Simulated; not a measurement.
AlGaP2

Input

```
crystal:
  lattice:
    - [3.86549234, 0.0, 0.0]
    - [0.0, 3.86549234, 0.0]
    - [0.0, 0.0, 5.45560781]
  atoms:
    - { symbol: Ga, position: [0.0, 0.0, 0.0] }
    - { symbol: P, position: [0.5, 0.0, 0.7496088] }
    - { symbol: P, position: [0.0, 0.5, 0.2503912] }
    - { symbol: Al, position: [0.5, 0.5, 0.5] }
hamiltonian:
  xc: lda
  pseudopotentials: { kind: paw }
kpoints:
  mp_grid: { grid: [7, 7, 5] }
scf:
  occupations: { method: gaussian, width: 0.1 }
output:
  forces: true
  stress: true
  eigenvalues: true
  write_density: true
  write_potential: true
  elf: true
  volumetric_format: npy
```

Command:

```sh
dft run input.yaml --threads 2 --pin off --max-ram 5632MiB --backend cpu --events-out ev --progress --plain --runs-dir out
```

Below, planes, directions and counts refer to the conventional cell (a = 3.87 Å, b = 3.87 Å, c = 5.46 Å, α = 90.00°, β = 90.00°, γ = 90.00°).

Space group P-4m2; a cell that goes back to a database of computed crystals (as listed there, or changed since), not necessarily the ambient phase; computed pressure about −2 GPa in this cell.

Computed with Kohn-Sham DFT of a periodic cell, LDA, built-in PAW.

**What can the converged valence pseudo-density and electron localisation function tell about the bonding?**

Al–P (2.36 Å): ρ at the midpoint is about 0.52 e/Å³; the ELF peaks at about 0.95 between the atoms; a shared electron pair.

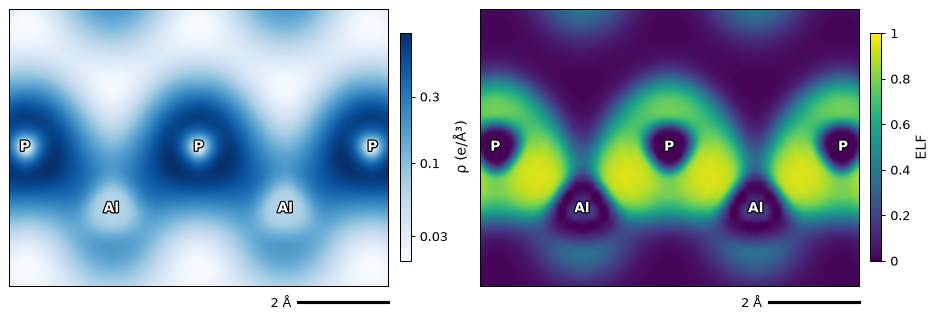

Computed valence pseudo-density and electron localisation function on the (100) plane of the conventional cell, in this order. 

Core electrons are frozen (PAW), and the valence fields are smoothed inside the atomic spheres.

Time and hardware: the LDA single point behind this (4 atoms in its input) needed 1.6 s on 2 threads of Intel Xeon 6975P-C (Granite Rapids), with a peak memory of 0.43 GiB. The host was shared, so the time is rough. The program was a development build.
